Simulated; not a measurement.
System: a slab cut from GaN (slab content Ga₅N₆), space group F-43m (No. 216).

Starting cell:
```
CELL_PARAMETERS angstrom
0.00000 2.27424 2.27424
2.27424 0.00000 2.27424
2.27424 2.27424 0.00000
ATOMIC_POSITIONS crystal
Ga 0.00000 0.00000 0.00000
N 0.75000 0.75000 0.75000
```

Input of one of the runs behind the figure:
```
crystal:
  lattice:
    - [3.2162589223, 0.0, 0.0]
    - [0.0, 3.2162589223, 0.0]
    - [0.0, 0.0, 26.3711924699]
  atoms:
    - { symbol: "N", position: [0.0, 0.5, 0.2844012461] }
    - { symbol: Ga, position: [0.5, 0.5, 0.3275209969] }
    - { symbol: "N", position: [0.5, 0.0, 0.3706407477] }
    - { symbol: Ga, position: [0.0, 0.0, 0.4137604984] }
    - { symbol: "N", position: [0.0, 0.5, 0.4568802492] }
    - { symbol: Ga, position: [0.5, 0.5, 0.5] }
    - { symbol: "N", position: [0.5, 0.0, 0.5431197508] }
    - { symbol: Ga, position: [0.0, 0.0, 0.5862395016] }
    - { symbol: "N", position: [0.0, 0.5, 0.6293592523] }
    - { symbol: Ga, position: [0.5, 0.5, 0.6724790031] }
    - { symbol: "N", position: [0.5, 0.0, 0.7155987539] }
basis:
  ecutwfc: 420
kpoints:
  mp_grid: { grid: [8, 8, 1] }
hamiltonian:
  xc: pbe
scf:
  occupations: { method: gaussian, width: 0.05 }
output:
  forces: true
  eigenvalues: true
  write_density: true
  write_potential: true
  elf: true
  volumetric_format: npy
relax:
  adjacent_minimum: "off"
  f_tol: 0.02
  max_steps: 60
efield:
  axis: 3
  dipole_correction: true
  ramp_width: 0.04
```

Launched with:
```bash
dft run input.yaml --threads 1 --pin off --max-ram 2560MiB --backend cpu --events-out ev --progress --plain --runs-dir out
```

How it was computed, with an electronic-structure code: spacing and rumpling of the atomic planes of a slab cut from the relaxed bulk cell along the Miller plane (conventional indices), bottom to top, after all atoms relax, plane waves with PAW datasets, Γ-centred k mesh. Level: PBE, no spin polarisation.

- space group in which the indices count: 216
- Miller index h: 1
- Miller index k: 0
- Miller index l: 0
- top plane: N
- bottom plane: N
- planes: 11
- surface cell: (1, 1)
- slab thickness as cut: 11.37 Å
- vacuum: 15 Å
- surface area: 10.34 Å²
- surface a: 3.216 Å
- surface b: 3.216 Å
- surface angle: 90 °
- slab atoms: 11
- wave cutoff: 420 eV
- k mesh: 8×8×1
- occupations: Gaussian
- smearing width: 0.05 eV
- boundary: dipole corrected

What does the calculation give for the spacing change of each pair of planes? The cases: 1–2; 2–3; 3–4; 4–5; 5–6; 6–7; 7–8; 8–9; 9–10; 10–11.

The least value, −0.208 Å, is that of 1–2 and 10–11, and the largest, 0.073 Å, that of 2–3 and 9–10.

```tsv
pair of planes	spacing change (Å)	spacing to next (Å)	content of the two planes
1–2	-0.208	0.929	N and Ga
2–3	0.073	1.210	Ga and N
3–4	-0.039	1.098	N and Ga
4–5	0.013	1.150	Ga and N
5–6	-0.004	1.133	N and Ga
6–7	-0.004	1.133	Ga and N
7–8	0.013	1.150	N and Ga
8–9	-0.039	1.098	Ga and N
9–10	0.073	1.210	N and Ga
10–11	-0.208	0.929	Ga and N
```

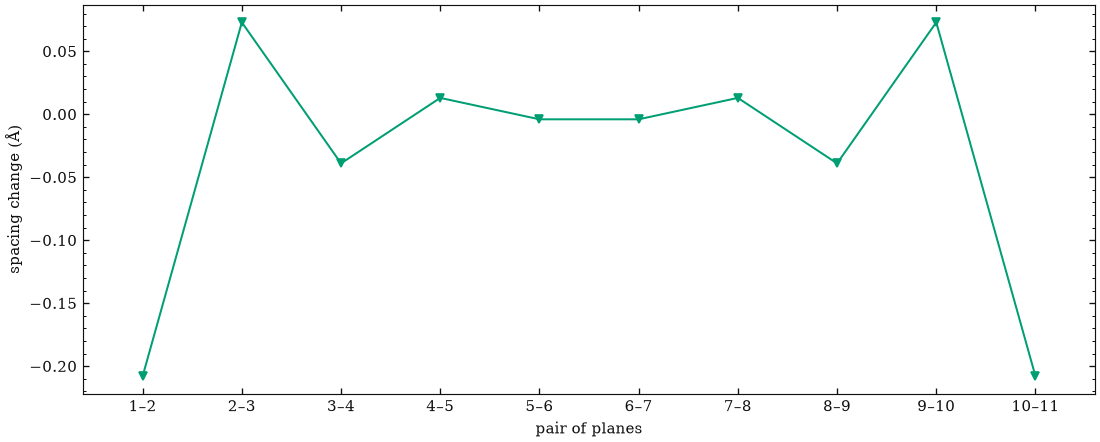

Keep in mind: no spin polarisation, a magnetic state may lie lower; polar or open-shell cut of an insulator, not reconstructed; xc potential rough in thin density.

Wall times, where recorded: PBE cell relaxation (2 atoms), 12 s on one thread of Arm Neoverse V2; PBE single point (11 atoms), 66 s on one thread of Intel Xeon at 2.5 GHz (Skylake/Cascade Lake); PBE relaxation (11 atoms), 8.8 min on one thread of Intel Xeon at 2.5 GHz (Skylake/Cascade Lake). Each time covers all that its run computed. The hosts were shared, so the times are rough. The program was a development build.
